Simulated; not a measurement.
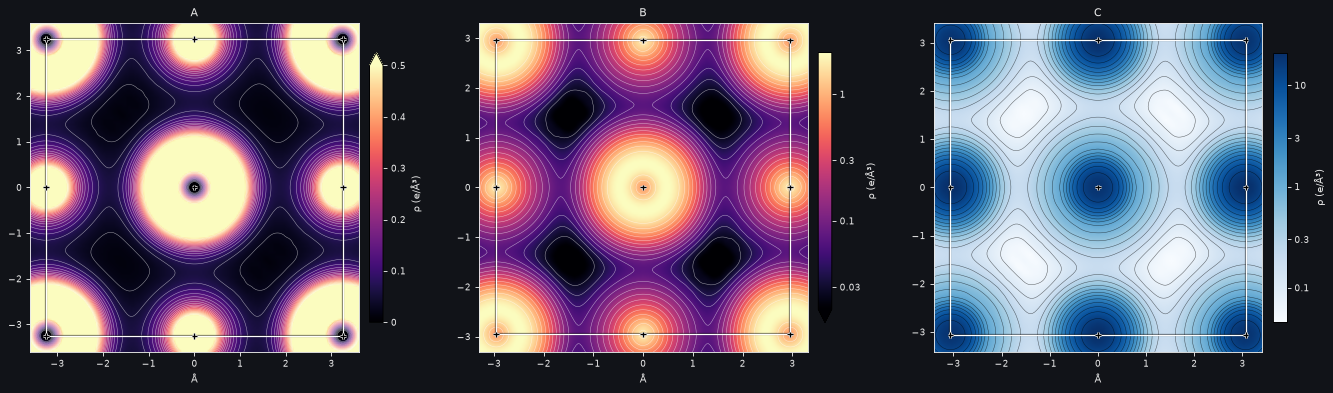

The valence electron density of 3 systems, each on a plane through atoms (crosses mark nuclei in the plane).

Theory: Kohn-Sham DFT of a periodic cell, HSE06, built-in PAW.

System 1: CsH, the (010) plane of the conventional cell. Space group Fm-3m.

System 2: AgI, the (100) plane of the conventional cell. Space group Fm-3m; a cell that goes back to a database of computed crystals (as listed there, or changed since), not necessarily the ambient phase.

System 3: RbH, the (001) plane of the conventional cell. Space group Fm-3m.

> Which map belongs to which system?

Panel A is system 1, CsH: the plane holds Cs and H. Cs–H (3.25 Å): the density is about 0.08 e/Å³ at the midpoint. Panel B is system 3, RbH: the plane holds Rb and H. Rb–H (2.96 Å): ρ at the midpoint is about 0.09 e/Å³. Panel C is system 2, AgI: the plane holds I and Ag. Ag–I (3.06 Å): ρ at the midpoint is about 0.21 e/Å³.

Time and hardware: 3 timed runs behind this (HSE06 single point; inputs of 2 atoms) took 16 to 36 s of wall time each, on one NVIDIA H100 GPU, with 2 threads of AMD EPYC 7R13 (Zen 3). The hosts were shared with other jobs. The program was a development build.
